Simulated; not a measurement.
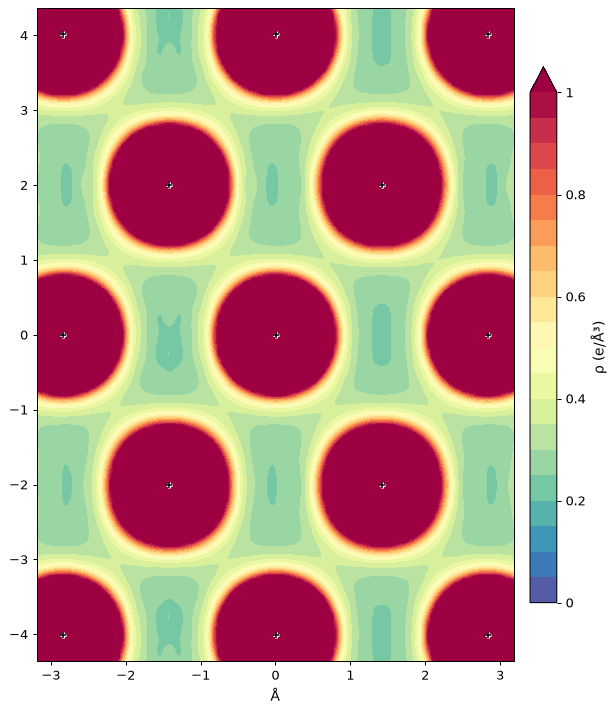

The valence electron density on a plane through atoms (crosses mark nuclei in the plane).

Theory: DFT r2SCAN, scalar-relativistic, plane waves, PAW.

Candidates:
A. Fe9Co7, a = 5.67 Å, b = 5.67 Å, c = 5.67 Å, α = 90.00°, β = 90.00°, γ = 90.00°. Space group Pm-3m; a cell that goes back to a database of computed crystals (as listed there, or changed since), not necessarily the ambient phase; spin-polarised.
B. Al3Cu2, a = 4.09 Å, b = 4.09 Å, c = 4.99 Å, α = 90.00°, β = 90.00°, γ = 120.00°. Space group P-3m1; a cell that goes back to a database of computed crystals (as listed there, or changed since), not necessarily the ambient phase; computed without spin polarisation.
C. TiCo2, a = 6.70 Å, b = 6.70 Å, c = 6.70 Å, α = 90.00°, β = 90.00°, γ = 90.00°. Space group Fd-3m; spin-polarised.

Which candidate gave the map?

Answer. Candidate A: Fe9Co7 on the (110) plane of the conventional cell, which holds Fe and Co. Fe–Co (2.46 Å): ρ at the midpoint is about 0.35 e/Å³. Fe–Fe (2.46 Å): ρ is about 0.35 e/Å³ halfway.

Timing: 3 timed runs behind this (inputs of 5 to 16 atoms) needed 86 s to 3.8 min of wall time each, on 1 to 4 threads of Intel Xeon at 2.5 GHz (Skylake/Cascade Lake) or Intel Xeon at 2.7 GHz. The hosts were shared, and the program was a development build.
